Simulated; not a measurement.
# Run report: MgO, single-point calculation

- system: MgO (12 atoms in the cell)
- method: DFT LDA, scalar-relativistic, plane waves, PAW, no spin polarisation

The structure derives from an entry of the Crystallography Open Database. It belongs to a series of runs on one base structure; here: the crystal opened by -0.30 A across the cut. Figures and captions count atoms from 1; the log counts them from 0 in places.

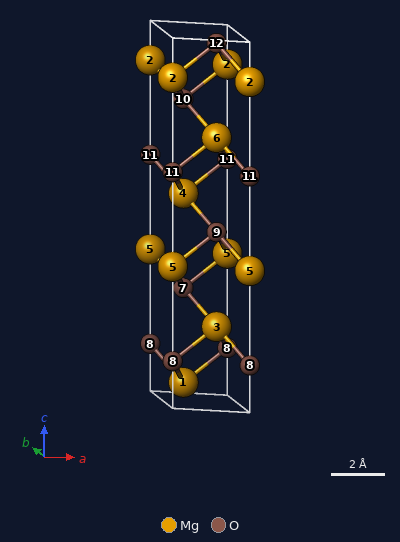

*The input geometry (ball-and-stick view of the cell of the calculation, set on other vectors, seen slightly off an axis; atoms are numbered from 1 in the order of the input). An atom can appear more than once, as a periodic image.*

Near neighbours in the periodic cell (some may lie outside the picture): Mg has 6 O at 1.98 to 2.14 Å; O has 6 Mg at 1.98 to 2.14 Å.

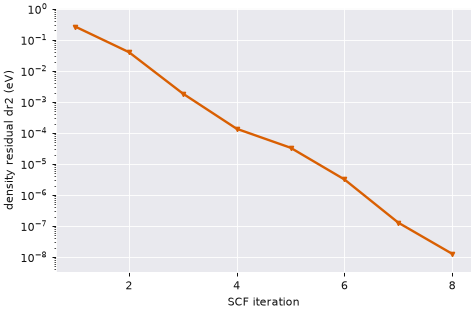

*Convergence of the self-consistent field: density residual dr2 against the SCF iteration.*

The residual falls at every step.

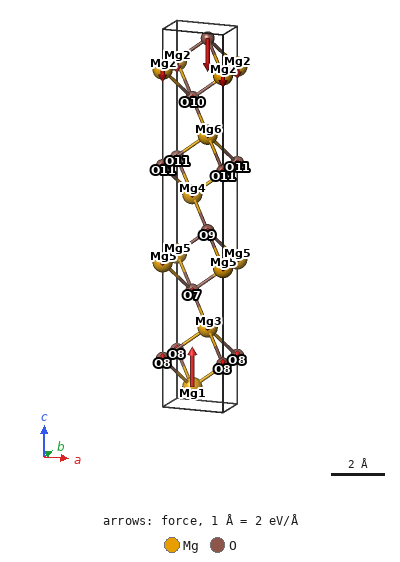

*Forces on the atoms as red arrows (ball-and-stick view of the cell of the calculation, set on other vectors, seen slightly off an axis; atoms are numbered from 1 in the order of the input).*

The largest act on Mg1 (3.11 eV/Å); O12 (2.58 eV/Å); Mg2 (0.98 eV/Å). The geometry is not a stationary point of this energy.

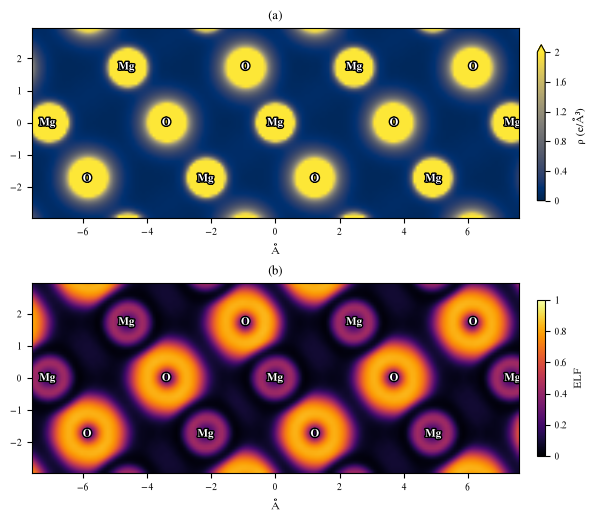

*(a) valence charge density (pseudo); (b) ELF on the (110) plane of the conventional cell.*

Mg–O (1.98 Å): the density is about 0.44 e/Å³ at the midpoint; the ELF is about 0.30 at the midpoint. Away from the nuclei the density in this plane falls to 0.06 e/Å³ at its lowest. In a PAW calculation such maps are meaningful between the atoms, not at the nuclei.

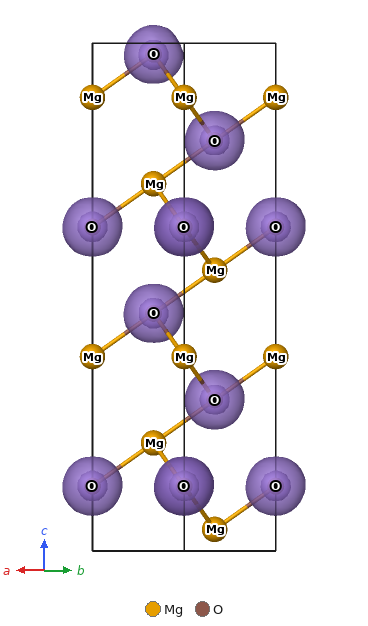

*Isosurface of the ELF at 0.75 (purple), seen along [110]. Core shells and regions of very low density are left out. Sticks mark near contacts. The outline is the cell set on symmetry axes.*

Values along the shortest contacts: Mg–O (1.98 Å): the ELF is about 0.30 at the midpoint. Mg–O (2.14 Å): the ELF is about 0.35 at the midpoint (a closed-shell, largely ionic contact).

The input and output of the run follow.

## Input
```yaml
crystal:
  lattice:
    - [2.13515, -2.13515, 0.0]
    - [2.13515, 0.0, -2.13515]
    - [8.3673949192, 8.3673949192, 8.3673949192]
  atoms:
    - { symbol: Mg, position: [0.6666666667, 0.6666666667, 0.0425291667] }
    - { symbol: Mg, position: [0.0, 0.0, 0.8931125006] }
    - { symbol: Mg, position: [0.3333333333, 0.3333333333, 0.2126458335] }
    - { symbol: Mg, position: [0.6666666667, 0.6666666667, 0.5528791671] }
    - { symbol: Mg, position: [0.0, 0.0, 0.3827625003] }
    - { symbol: Mg, position: [0.3333333333, 0.3333333333, 0.7229958338] }
    - { symbol: O, position: [0.6666666667, 0.6666666667, 0.2977041669] }
    - { symbol: O, position: [0.0, 0.0, 0.1275875001] }
    - { symbol: O, position: [0.3333333333, 0.3333333333, 0.4678208337] }
    - { symbol: O, position: [0.6666666667, 0.6666666667, 0.8080541672] }
    - { symbol: O, position: [1.0, 1.0, 0.6379375004] }
    - { symbol: O, position: [0.3333333333, 0.3333333333, 0.978170834] }
basis:
  ecutwfc: 420
kpoints:
  mp_grid: { grid: [9, 9, 2] }
hamiltonian:
  xc: lda
scf:
  occupations: { method: gaussian, width: 0.05 }
output:
  forces: true
  stress: true
  eigenvalues: true
  write_density: true
  write_potential: true
  elf: true
  volumetric_format: npy
```

Launch command:
```bash
dft run input.yaml --threads 2 --pin off --max-ram 5120MiB --backend cpu --events-out ev --progress --plain --runs-dir out
```

## The program's output
```
Engine: dft, aarch64-unknown-linux-gnu
Pseudopotentials: kind: paw
Pseudopotential: Mg, paw, valence charge 10, recommended cutoff 420 eV (normal), Mg.paw
Pseudopotential: O, paw, valence charge 6, recommended cutoff 420 eV (normal), O.paw
Functional definition: SPW92
  exchange = slater_x
  correlation = pw_c
Crystal: 12 atoms, lattice volume = 114.437 Å³
Basis set: ecut = 420 eV, 2185 PW (Γ)
Bands: 60, of which v1, the nominal top of the filled ones, is band 48 counted from 1 (47 counted from 0)
Symmetry: 6 space group operations
Space group: P3m1 (ITA 156), of the structure as read, at distance tolerance 4.9e-5 Å
k-points: 24 of 162 (time reversal used)
Non-local potential: Mg, projectors of the file, l = 0: 3, l = 1: 2, l = 2: 1
Non-local potential: O, projectors of the file, l = 0: 2, l = 1: 2, l = 2: 1
PAW form: soft (Blöchl's): semilocal exchange-correlation on the pseudo side does not see the compensation charge
PAW frozen core: Mg, regenerated for the run's functional, and the local potential with it (the file was generated under x = pbe(κ = 0.804, μ = 0.2195149727645171), c = pbe(β = 0.06672455060314922))
PAW frozen core: O, regenerated for the run's functional, and the local potential with it (the file was generated under x = pbe(κ = 0.804, μ = 0.2195149727645171), c = pbe(β = 0.06672455060314922))
PAW one-centre angular grid: Mg, 110 points (default); XC on 64 Gauss nodes
PAW one-centre angular grid: O, 110 points (default); XC on 64 Gauss nodes
Initial density: superposition of atomic densities (neutral atoms: chi_scale 0, normalization atom), corrected by the library's trained network
Initial wavefunctions: pseudopotential atomic-orbital guess
Functional: x = slater, c = lda
SCF iter   1: F=—  HF=-14759.836134 eV  |F-HF|=—  |Δ(HF+E_count)|=         —  Δρ=1.71e-2  dr2=2.69e-1  ethr=1.77e-3  ⟨swp⟩=6.4  Hψ=5835  notcnv=0  defer=28
preconditioner: auto → Resta (q_TF=auto, 2.650 Å⁻¹)  ε∞=3.5  [insulator: Δε(μ)=3.545 eV  Ē_g=15.260 eV  σ=0.050 eV  W_gap=1.00  n_scr=42 (ndim 8)  ℏωp=24.0 eV  f_vac=0.000  D(μ)=0.00/eV (n_scr^D=0)  ε∞_Penn≈3.5]
SCF iter   2: F=—  HF=-14759.747563 eV  |F-HF|=—  |Δ(HF+E_count)|=   8.86e-2  Δρ=6.09e-3  dr2=4.01e-2  ethr=2.80e-4  ⟨swp⟩=2.9  Hψ=2700  notcnv=0  defer=137
SCF iter   3: F=—  HF=-14759.734763 eV  |F-HF|=—  |Δ(HF+E_count)|=   1.28e-2  Δρ=1.40e-3  dr2=1.86e-3  ethr=4.18e-5  ⟨swp⟩=2.2  Hψ=2016  notcnv=0  defer=137
SCF iter   4: F=—  HF=-14759.734156 eV  |F-HF|=—  |Δ(HF+E_count)|=   6.07e-4  Δρ=2.98e-4  dr2=1.36e-4  ethr=1.94e-6  ⟨swp⟩=2.0  Hψ=2006  notcnv=0  defer=137
SCF iter   5: F=—  HF=-14759.734120 eV  |F-HF|=—  |Δ(HF+E_count)|=   3.60e-5  Δρ=7.92e-5  dr2=3.33e-5  ethr=1.41e-7  ⟨swp⟩=2.5  Hψ=2152  notcnv=0  defer=137
SCF iter   6: F=—  HF=-14759.734115 eV  |F-HF|=—  |Δ(HF+E_count)|=   4.70e-6  Δρ=2.92e-5  dr2=3.17e-6  ethr=3.47e-8  ⟨swp⟩=2.0  Hψ=1656  notcnv=0  defer=137
SCF iter   7: F=—  HF=-14759.734114 eV  |F-HF|=—  |Δ(HF+E_count)|=   1.02e-6  Δρ=1.01e-5  dr2=1.28e-7  ethr=3.30e-9  ⟨swp⟩=2.0  Hψ=1720  notcnv=0  defer=137
SCF iter   8: F=-14759.734114 eV  HF=-14759.734114 eV  |F-HF|=1.24e-8  |Δ(HF+E_count)|=   4.31e-8  Δρ=3.54e-6  dr2=1.27e-8  ethr=1.04e-10  ⟨swp⟩=14.6  Hψ=10442  notcnv=0
SCF 1 converged in 8 iterations: F = -14759.734114 eV  dr2 = 1.27e-8
  greatest PAW one-centre occupation: 1.001 electrons in one spin orbital (limit 2), on the Mg atom at site 0 (counted from 0), in its partial waves of l = 1
SCF converged after 8 iterations
Free energy (F): -14759.734114 eV
Harris-Foulkes:  -14759.734114 eV  (|F-HF|=1.24e-8)
Internal energy: -14759.734114 eV  (E = F + TS)
E sigma→0 (E₀):  -14759.734114 eV
Fermi energy:    9.935984 eV
--- Per-component energies (eV) ---
  E_band       = -1800.553019
  E_kinetic    = 1524.485622
  E_local      = -9770.537128  (includes V_loc(G=0)·N_el)
  E_nonlocal   = 872.996807
  E_hartree    = 3380.493795
  E_xc         = -620.662351
  E_vxc        = -801.032485  (∫ρ·V_xc dr)
  E_paw        = -2508.290252  (= ΣΔE_a)
  E_vpaw       = -387.472471  (= ΣTr[D̂ρ^β])
  E_aug_tail   = 0.015002  (compensation charges beyond the density's cutoff)
  E_ewald      = -7639.720015
  E_core_change = 1.484405  (= ΣΔE_core)
  E_smearing   = -0.000000  (= −TS)
  E_closure    = 0.000000  (closes the sum)
  Σ components = -14759.734114   (vs F -14759.734114, Δ=0.00e0)
--- Forces (eV/Å), atoms counted from 1 ---
  atom   1  Mg     1.79786930     1.79786930     1.79786930
  atom   2  Mg    -0.56354608    -0.56354608    -0.56354608
  atom   3  Mg    -0.15459539    -0.15459539    -0.15459539
  atom   4  Mg    -0.16266180    -0.16266180    -0.16266180
  atom   5  Mg    -0.16258075    -0.16258075    -0.16258075
  atom   6  Mg    -0.16060964    -0.16060964    -0.16060964
  atom   7  O      0.16253260     0.16253260     0.16253260
  atom   8  O      0.25710234     0.25710234     0.25710234
  atom   9  O      0.16238397     0.16238397     0.16238397
  atom  10  O      0.15068099     0.15068099     0.15068099
  atom  11  O      0.16267588     0.16267588     0.16267588
  atom  12  O     -1.48929794    -1.48929794    -1.48929794
  max |Σ_I F_I| component: 4.65e-5 eV/Å
--- Stress (GPa, compression-positive) ---
       -8.071769       1.393078       1.393078
        1.393078      -8.071769       1.393078
        1.393078       1.393078      -8.071769
  P = ⅓ Tr σ = -8.0718 GPa (-80.718 kbar)
--- Band table (eV; the first three rows and the last of 24) ---
  k-point 0: bands = ["-64.9010", "-64.4831", "-64.1364", "-63.7896", "-63.6375", "-63.4430", "-32.3580", "-32.3082", "-32.3082", "-31.9283", "-31.8942", "-31.8942", "-31.5815", "-31.5474", "-31.5474", "-31.2347", "-31.2006", "-31.2006", "-31.1236", "-31.0372", "-31.0372", "-30.8861", "-30.8537", "-30.8537", "-9.9495", "-9.3356", "-8.9214", "-8.4985", "-8.1092", "-7.5395", "2.7680", "3.8005", "4.1324", "5.9317", "5.9317", "5.9456", "6.2173", "6.6081", "6.6081", "6.9860", "6.9860", "7.3367", "7.3367", "7.6900", "7.6900", "7.7434", "8.1050", "8.1050", "11.7663", "13.1792", "13.4493", "14.4676", "14.8877", "15.5118", "18.9437", "19.3843", "20.1095", "20.5871", "21.5497", "22.0364"]
  k-point 1: bands = ["-64.9010", "-64.4831", "-64.1364", "-63.7896", "-63.6375", "-63.4430", "-32.3580", "-32.3082", "-32.3082", "-31.9283", "-31.8942", "-31.8942", "-31.5815", "-31.5474", "-31.5474", "-31.2347", "-31.2006", "-31.2006", "-31.1236", "-31.0372", "-31.0372", "-30.8861", "-30.8537", "-30.8537", "-9.9488", "-9.3442", "-8.8918", "-8.5395", "-8.0846", "-7.5448", "2.8313", "3.4622", "4.8498", "5.0636", "5.9314", "5.9314", "6.6075", "6.6075", "6.8893", "6.9864", "6.9864", "7.3352", "7.3352", "7.4864", "7.6904", "7.6904", "8.1043", "8.1043", "12.0108", "12.5901", "14.0796", "14.2257", "14.8661", "15.5115", "18.9942", "19.4317", "19.7923", "20.7128", "21.9800", "22.0414"]
  k-point 2: bands = ["-64.9004", "-64.4825", "-64.1358", "-63.7890", "-63.6368", "-63.4424", "-32.3565", "-32.3150", "-32.3098", "-31.9270", "-31.9008", "-31.8957", "-31.5802", "-31.5540", "-31.5489", "-31.2334", "-31.2072", "-31.2021", "-31.1221", "-31.0452", "-31.0390", "-30.8850", "-30.8602", "-30.8552", "-9.8429", "-9.2404", "-8.8312", "-8.4239", "-8.0386", "-7.4885", "2.9176", "3.8667", "4.1679", "5.3854", "5.7515", "5.8503", "5.9672", "6.3728", "6.5234", "6.6488", "6.9030", "6.9322", "7.2525", "7.2896", "7.6079", "7.6789", "7.7431", "8.0251", "12.4105", "13.6279", "13.9542", "14.9799", "15.3833", "16.0311", "18.7577", "19.1363", "19.7642", "20.0113", "20.7350", "21.4800"]
  k-point 23: bands = ["-64.8952", "-64.4774", "-64.1307", "-63.7839", "-63.6311", "-63.4373", "-32.3479", "-32.3477", "-32.3442", "-31.9331", "-31.9327", "-31.9159", "-31.5863", "-31.5859", "-31.5693", "-31.2395", "-31.2391", "-31.2225", "-31.1086", "-31.0868", "-31.0795", "-30.8919", "-30.8918", "-30.8755", "-8.8060", "-8.3592", "-8.0063", "-7.6594", "-7.3125", "-6.9983", "3.2758", "3.3519", "3.6924", "4.0560", "4.1057", "4.2927", "4.5592", "4.8174", "4.8744", "5.0670", "5.1914", "5.3521", "5.9699", "6.2520", "6.4300", "6.6634", "6.9334", "7.1412", "16.5473", "17.2524", "17.4315", "17.6224", "17.9279", "17.9349", "18.4606", "18.5393", "18.8532", "18.9368", "19.2241", "19.3149"]
```

## Key numbers

- outcome: converged
- space group (tolerance 0.01 Å): P3m1 (156)
- electrons treated: 96
- free energy: −14759.7341 eV
- Fermi energy: 9.936 eV
- gap on the k-point mesh: 3.66 eV
- pressure: −8.07 GPa
- largest force (length of the vector): 3.114 eV/Å
- hardware: 2 threads of Arm Neoverse V2, 24 GiB of memory available, shared host
- wall time: 9.8 s (CPU time 19 s)
- peak memory: 0.4 GiB

## Notes

The cell is under a tension of 8.1 GPa at this level, so it is not at its equilibrium volume.
